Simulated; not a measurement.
## AlAs: single-point calculation (part 1 of 2)

System: AlAs (slab, 32 atoms in the cell).
Method: DFT PBE+D3(BJ), scalar-relativistic, plane waves, PAW, no spin polarisation.

The structure derives from an entry of the Crystallography Open Database. It belongs to a series of runs on one base structure; here: the slab at its places in the relaxed adsorbed structure. Figures and captions count atoms from 1; the log counts them from 0 in places.

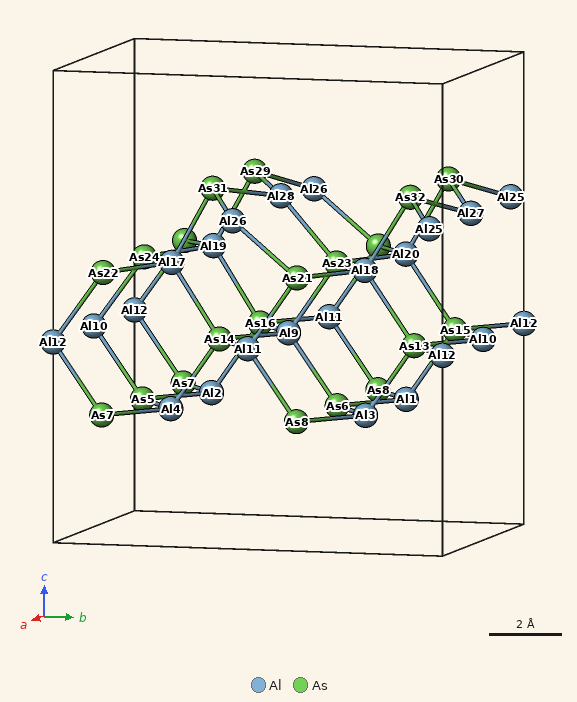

Figure 1. The structure (ball-and-stick view of the cell of the calculation, with the vacuum cut short, seen slightly off an axis; atoms are numbered from 1 in the order of the input). An atom can appear more than once, as a periodic image.

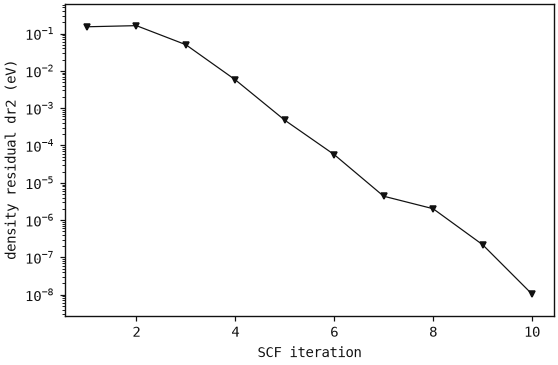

Figure 2. Convergence of the self-consistent field: density residual dr2 against the SCF iteration. The residual falls almost steadily, with no more than small rises.

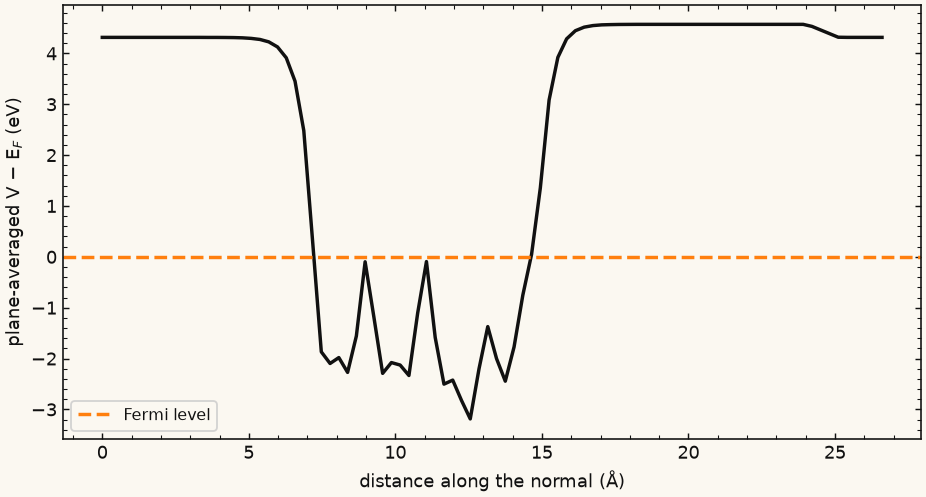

Figure 3. Plane average of the electrostatic potential energy of an electron across the cell, from the Fermi level. The vacuum level lies 4.57 eV above the Fermi level on the upper side and 4.31 eV on the lower.

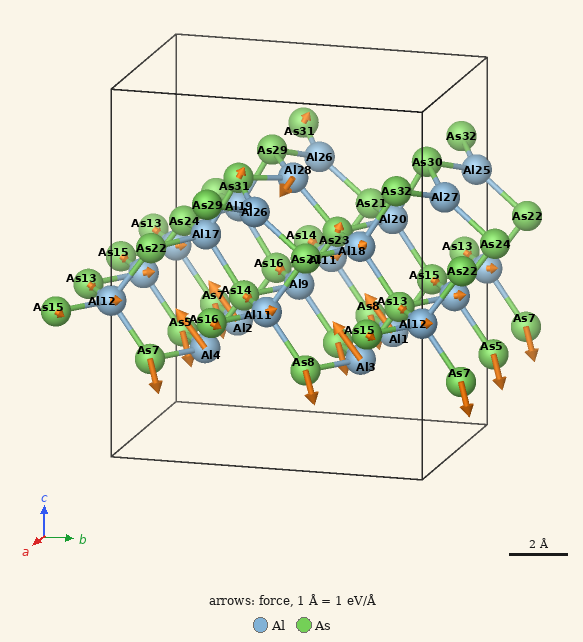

Figure 4. Forces on the atoms as orange arrows (ball-and-stick view of the cell of the calculation, with the vacuum cut short, seen slightly off an axis; bonded neighbours outside the cell are drawn too; atoms are numbered from 1 in the order of the input); the smallest are left out. The largest act on Al2 (1.74 eV/Å); Al4 (1.73 eV/Å); Al1 (1.69 eV/Å); Al3 (1.66 eV/Å), among others. The geometry is not a stationary point of this energy.

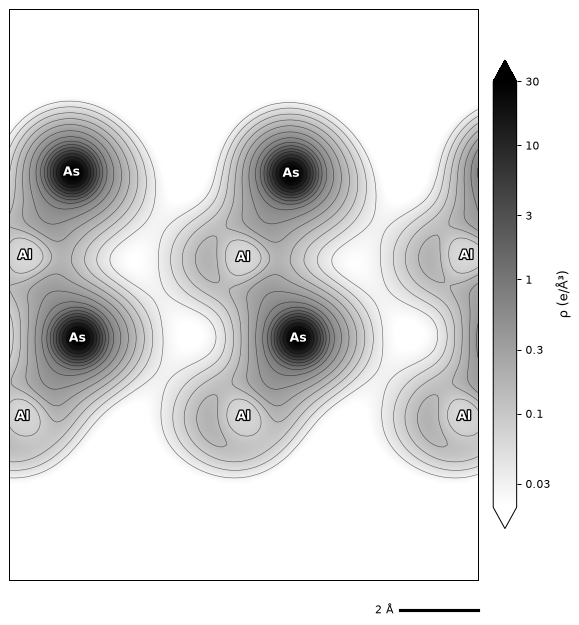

Figure 5. Valence charge density (pseudo) on the (100) plane of the calculation cell, a cut from vacuum to vacuum. Al–As (2.45 Å): the density is about 0.47 e/Å³ at the midpoint. Al–As (2.48 Å): the density is about 0.44 e/Å³ at the midpoint. The density dies away to nearly zero in the vacuum. The fields are those of the smooth PAW valence density.

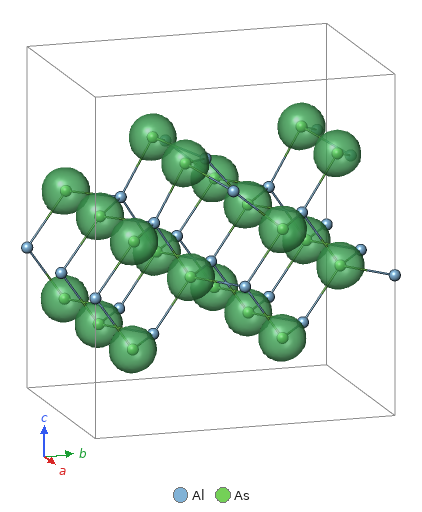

Figure 6. Isosurface of the valence pseudo-density at 0.8 e/Å³ (green), seen slightly off an axis. Sticks mark near contacts. At this value the density breaks into separate islands; it holds about 60 % of the electrons treated as valence. It is pinched off along the Al–As (2.39 Å), Al–As (2.44 Å) and Al–As (2.48 Å) contacts. On the grid the lowest density along these lines, outside the cores, is 0.39 e/Å³ (Al–As, 2.39 Å), 0.37 e/Å³ (Al–As, 2.44 Å) and 0.33 e/Å³ (Al–As, 2.48 Å).

The input and output of the run follow.

Input file
```yaml
crystal:
  lattice:
    - [8.0103882437, 0.0, 0.0]
    - [0.0, 11.3283996941, 0.0]
    - [0.0, 0.0, 26.9028911828]
  atoms:
    - { symbol: Al, position: [0.25, 0.75, 0.2973658089] }
    - { symbol: Al, position: [0.25, 0.25, 0.2973658089] }
    - { symbol: Al, position: [0.75, 0.75, 0.2973658089] }
    - { symbol: Al, position: [0.75, 0.25, 0.2973658089] }
    - { symbol: As, position: [0.5, 0.125, 0.2973658089] }
    - { symbol: As, position: [0.5, 0.625, 0.2973658089] }
    - { symbol: As, position: [0.0, 0.125, 0.2973658089] }
    - { symbol: As, position: [0.0, 0.625, 0.2973658089] }
    - { symbol: Al, position: [0.5, 0.5, 0.3718037958] }
    - { symbol: Al, position: [0.5, 0.0, 0.3718037958] }
    - { symbol: Al, position: [0.0, 0.5, 0.3718037958] }
    - { symbol: Al, position: [0.0, 0.0, 0.3718037958] }
    - { symbol: As, position: [0.75, 0.875, 0.3718037958] }
    - { symbol: As, position: [0.75, 0.375, 0.3718037958] }
    - { symbol: As, position: [0.25, 0.875, 0.3718037958] }
    - { symbol: As, position: [0.25, 0.375, 0.3718037958] }
    - { symbol: Al, position: [0.7506460207, 0.2528265433, 0.4501139123] }
    - { symbol: Al, position: [0.7468470199, 0.7476013231, 0.4485879911] }
    - { symbol: Al, position: [0.2508492041, 0.2553691986, 0.4509256024] }
    - { symbol: Al, position: [0.2515090097, 0.7493694348, 0.4490157706] }
    - { symbol: As, position: [-0.0002221869, 0.6260780704, 0.4474248595] }
    - { symbol: As, position: [0.0016941306, 0.1287690743, 0.4461536525] }
    - { symbol: As, position: [0.4987176054, 0.6231891351, 0.4462142627] }
    - { symbol: As, position: [0.4994207143, 0.1296765685, 0.4458180665] }
    - { symbol: Al, position: [0.005108406, -0.0326463461, 0.50371668] }
    - { symbol: Al, position: [0.000133338, 0.4612338975, 0.504807523] }
    - { symbol: Al, position: [0.496296557, -0.0324429355, 0.50282461] }
    - { symbol: Al, position: [0.5032182702, 0.4811673185, 0.5145444038] }
    - { symbol: As, position: [0.2525681395, 0.3616332524, 0.5301575937] }
    - { symbol: As, position: [0.2508588318, 0.858863871, 0.5290104998] }
    - { symbol: As, position: [0.7500354819, 0.3577254344, 0.5290081851] }
    - { symbol: As, position: [0.7501662972, 0.8653013326, 0.5266565221] }
basis:
  ecutwfc: 420
kpoints:
  mp_grid: { grid: [2, 2, 1] }
hamiltonian:
  xc: pbe
  dispersion: d3bj
scf:
  occupations: { method: gaussian, width: 0.05 }
output:
  forces: true
  eigenvalues: true
  write_density: true
  volumetric_format: npy
efield:
  axis: 3
  dipole_correction: true
  ramp_width: 0.04
```

Run as:
```bash
dft run input.yaml --threads 4 --pin off --max-ram 10240MiB --backend cpu --events-out ev --progress --plain --runs-dir out
```

The program's output
```
Engine: dft, aarch64-unknown-linux-gnu
Pseudopotentials: kind: paw
Pseudopotential: Al, paw, valence charge 3, recommended cutoff 420 eV (normal), Al.paw
Pseudopotential: As, paw, valence charge 15, recommended cutoff 420 eV (normal), As.paw
Functional definition: PBE
  parameter kappa = 0.804
  parameter beta = 0.06672455060314922
  exchange = pbe_x(kappa = kappa, mu = beta*pi^2/3)
  correlation = pbe_c(beta = beta)
Crystal: 32 atoms, lattice volume = 2441.300 Å³
Basis set: ecut = 420 eV, 47747 PW (Γ), exchange–correlation on 108×160×360 points (8 copies of the dense FFT grid, shifted against one another)
Bands: 176, of which v1, the nominal top of the filled ones, is band 144 counted from 1 (143 counted from 0)
Symmetry: 1 space group operations
Space group: P1 (ITA 1), of the structure as read, at distance tolerance 1.3e-4 Å
k-points: 4
Non-local potential: Al, projectors of the file, l = 0: 2, l = 1: 2, l = 2: 1
Non-local potential: As, projectors of the file, l = 0: 2, l = 1: 2, l = 2: 3, l = 3: 1
PAW form: soft (Blöchl's): semilocal exchange-correlation on the pseudo side does not see the compensation charge
PAW one-centre angular grid: Al, 110 points (default); XC on 64 Gauss nodes
PAW one-centre angular grid: As, 590 points (default); XC on 64 Gauss nodes
Initial density: superposition of atomic densities (neutral atoms: chi_scale 0, normalization atom), corrected by the library's trained network
Initial wavefunctions: pseudopotential atomic-orbital guess
Functional: x = pbe(κ = 0.804, μ = 0.2195149727645171), c = pbe(β = 0.06672455060314922)
SCF iter   1: F=—  HF=-86309.544589 eV  |F-HF|=—  |Δ(HF+E_count)|=         —  Δρ=1.27e-3  dr2=1.52e-1  ethr=1.77e-3  p=-0.032 e·Å  D=-2.35e-3 V/Å  ΔV_dip=0.06 eV  dr2_dipole=2.56e-2  V_vac-E_F(+/−)=4.54/4.47 eV  ⟨swp⟩=7.0  Hψ=2907  notcnv=0  defer=13
efield: sawtooth ramp at fractional position 0.8938 (placed from the atoms, in the widest stretch of the axis that holds none; the zero of the levels goes with the place), width 0.0400; the density the first Hamiltonian is built on has a dipole p = -0.032 e·Å; the dipole correction subtracts the counter field D = -2.35e-3 V/Å, which shifts the + side's vacuum level by +0.06 eV against the − side's; the planar-averaged density in the ramp window peaks in size at 2.7e-7 e/Å³
preconditioner: auto → Resta (q_TF=auto, 1.911 Å⁻¹)  ε∞=2.2  [insulator: Δε(μ)=0.949 eV  Ē_g=7.634 eV  σ=0.050 eV  W_gap=1.00  n_scr=298 (ndim 8)  ℏωp=8.5 eV  f_vac=0.641  D(μ)=0.00/eV (n_scr^D=0)  ε∞_Penn≈2.2  vacuum switching on, ρ_ref=4.2e-3 e/Å³]
SCF iter   2: F=—  HF=-86309.550860 eV  |F-HF|=—  |Δ(HF+E_count)|=   6.27e-3  Δρ=8.34e-4  dr2=1.63e-1  ethr=5.26e-5  p=-0.226 e·Å  D=-1.67e-2 V/Å  ΔV_dip=0.45 eV  dr2_dipole=5.65e-2  V_vac-E_F(+/−)=4.76/4.31 eV  ⟨swp⟩=2.2  Hψ=1042  notcnv=0  defer=106
SCF iter   3: F=—  HF=-86309.539492 eV  |F-HF|=—  |Δ(HF+E_count)|=   1.14e-2  Δρ=5.05e-4  dr2=5.03e-2  ethr=5.26e-5  p=-0.061 e·Å  D=-4.56e-3 V/Å  ΔV_dip=0.12 eV  dr2_dipole=1.71e-2  V_vac-E_F(+/−)=4.52/4.39 eV  ⟨swp⟩=2.0  Hψ=765  notcnv=0  defer=106
SCF iter   4: F=—  HF=-86309.536966 eV  |F-HF|=—  |Δ(HF+E_count)|=   2.53e-3  Δρ=2.51e-4  dr2=5.76e-3  ethr=1.75e-5  p=-0.108 e·Å  D=-8.04e-3 V/Å  ΔV_dip=0.22 eV  dr2_dipole=1.11e-3  V_vac-E_F(+/−)=4.56/4.34 eV  ⟨swp⟩=2.0  Hψ=709  notcnv=0  defer=106
SCF iter   5: F=—  HF=-86309.537339 eV  |F-HF|=—  |Δ(HF+E_count)|=   3.73e-4  Δρ=9.05e-5  dr2=4.77e-4  ethr=2.00e-6  p=-0.124 e·Å  D=-9.18e-3 V/Å  ΔV_dip=0.25 eV  dr2_dipole=4.92e-5  V_vac-E_F(+/−)=4.57/4.33 eV  ⟨swp⟩=2.0  Hψ=789  notcnv=0  defer=107
SCF iter   6: F=—  HF=-86309.537506 eV  |F-HF|=—  |Δ(HF+E_count)|=   1.67e-4  Δρ=2.98e-5  dr2=5.70e-5  ethr=1.66e-7  p=-0.128 e·Å  D=-9.48e-3 V/Å  ΔV_dip=0.25 eV  dr2_dipole=4.19e-7  V_vac-E_F(+/−)=4.57/4.32 eV  ⟨swp⟩=2.0  Hψ=852  notcnv=0  defer=107
SCF iter   7: F=—  HF=-86309.537533 eV  |F-HF|=—  |Δ(HF+E_count)|=   2.63e-5  Δρ=1.13e-5  dr2=4.37e-6  ethr=1.98e-8  p=-0.128 e·Å  D=-9.51e-3 V/Å  ΔV_dip=0.26 eV  dr2_dipole=2.27e-8  V_vac-E_F(+/−)=4.57/4.32 eV  ⟨swp⟩=2.0  Hψ=880  notcnv=0  defer=107
SCF iter   8: F=—  HF=-86309.537539 eV  |F-HF|=—  |Δ(HF+E_count)|=   6.72e-6  Δρ=4.26e-6  dr2=2.02e-6  ethr=1.52e-9  p=-0.128 e·Å  D=-9.52e-3 V/Å  ΔV_dip=0.26 eV  dr2_dipole=1.25e-10  V_vac-E_F(+/−)=4.57/4.31 eV  ⟨swp⟩=2.0  Hψ=1105  notcnv=0  defer=107
SCF iter   9: F=—  HF=-86309.537540 eV  |F-HF|=—  |Δ(HF+E_count)|=   3.82e-7  Δρ=1.75e-6  dr2=2.20e-7  ethr=7.03e-10  p=-0.128 e·Å  D=-9.52e-3 V/Å  ΔV_dip=0.26 eV  dr2_dipole=2.59e-11  V_vac-E_F(+/−)=4.57/4.31 eV  ⟨swp⟩=2.0  Hψ=787  notcnv=0  defer=107
SCF iter  10: F=-86309.537540 eV  HF=-86309.537540 eV  |F-HF|=1.36e-8  |Δ(HF+E_count)|=   1.05e-7  Δρ=5.92e-7  dr2=1.04e-8  ethr=3.47e-11  p=-0.128 e·Å  D=-9.52e-3 V/Å  ΔV_dip=0.26 eV  dr2_dipole=1.10e-10  V_vac-E_F(+/−)=4.57/4.31 eV  ⟨swp⟩=19.5  Hψ=3663  notcnv=0
SCF 1 converged in 10 iterations: F = -86309.537540 eV  dr2 = 1.04e-8
  greatest PAW one-centre occupation: 0.999 electrons in one spin orbital (limit 2), on the As atom at site 29 (counted from 0), in its partial waves of l = 2
SCF converged after 10 iterations
Free energy (F): -86309.537540 eV
Harris-Foulkes:  -86309.537540 eV  (|F-HF|=1.36e-8)
Internal energy: -86309.537540 eV  (E = F + TS)
E sigma→0 (E₀):  -86309.537540 eV
Fermi energy:    -1.051784 eV
Dipole field:    D = -0.009524 V/Å  (p = -0.128495 e·Å, saw-weighted, corrected)
Work function:   Φ+ = 4.5709 eV   Φ− = 4.3147 eV
Levels:          The Fermi level and band energies are counted from a zero that moves with the ramp; work functions are not
--- Per-component energies (eV) ---
  E_band       = -6502.364495
  E_kinetic    = 1998.698785
  E_local      = -217832.242777  (includes V_loc(G=0)·N_el)
  E_nonlocal   = -10560.671824
  E_hartree    = 108977.467120
  E_xc         = -1889.280196
  E_vxc        = -1712.152131  (∫ρ·V_xc dr)
  E_paw        = -36843.270466  (= ΣΔE_a)
  E_vpaw       = 3649.333253  (= ΣTr[D̂ρ^β])
  E_aug_tail   = 0.000093  (compensation charges beyond the density's cutoff)
  E_efield     = 0.000612  (sawtooth field / dipole correction)
  E_vefield    = -0.255745  (∫n·V_field dr)
  E_ewald      = 69846.967037
  E_disp       = -7.205925  (pairwise vdW)
  E_smearing   = -0.000000  (= −TS)
  E_closure    = 0.000000  (closes the sum)
  Σ components = -86309.537540   (vs F -86309.537540, Δ=0.00e0)
```

Cost: the PBE+D3(BJ) single point behind this (32 atoms in its input) took 36 s of wall time on 4 threads of Arm Neoverse V2, with a peak memory of 7.5 GiB. The host was shared with other jobs. The program was a development build.
